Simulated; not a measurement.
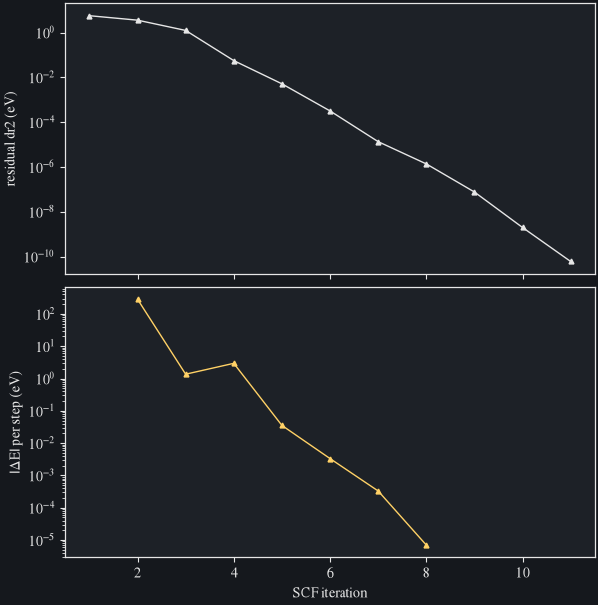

The plot shows the SCF iterations of a calculation: density residual dr2, step-to-step change of the Harris–Foulkes energy. Energy differences below 3 × 10⁻⁶ eV aren't drawn. dr2 is the charge part; the magnetisation has a residual of its own.

WS2 (6 atoms in the cell), run with an electronic-structure code.

```
crystal:
  lattice:
    - [3.1541066627, 0.0, 0.0]
    - [-1.5770533313, 2.7315364961, 0.0]
    - [0.0, 0.0, 12.1445021927]
  atoms:
    - { symbol: W, position: [0.3333333333, 0.6666666667, 0.7499960396] }
    - { symbol: W, position: [0.6666666667, 0.3333333333, 0.2500039604] }
    - { symbol: S, position: [0.3333333333, 0.6666666667, 0.1203377666] }
    - { symbol: S, position: [0.6666666667, 0.3333333333, 0.6203321176] }
    - { symbol: S, position: [0.3333333333, 0.6666666667, 0.3796678824] }
    - { symbol: S, position: [0.6666666667, 0.3333333333, 0.8796622334] }
basis:
  ecutwfc: 420
kpoints:
  mp_grid: { grid: [12, 12, 2] }
hamiltonian:
  xc: pbe
  dispersion: d3bj
scf:
  occupations: { method: gaussian, width: 0.02 }
  max_iter: 50
output:
  forces: true
  eigenvalues: true
  stress: true
magnetization:
  spin_polarized: true
  initial_magnetization: 40
```

Command:
```bash
dft run input.yaml --threads 4 --pin off --max-ram 10240MiB --backend cpu --events-out ev --progress --plain --runs-dir out
```

### How did this run end?

It converged, after 11 iterations. The residual falls at every step.

### What is the residual at the start and at the end?

It starts near 6 and ends near 6 × 10⁻¹¹ eV.

### Is anything amiss with this input?

The input holds an odd setting (an impossible spin). The SCF closed; whether the result suffers isn't judged here.
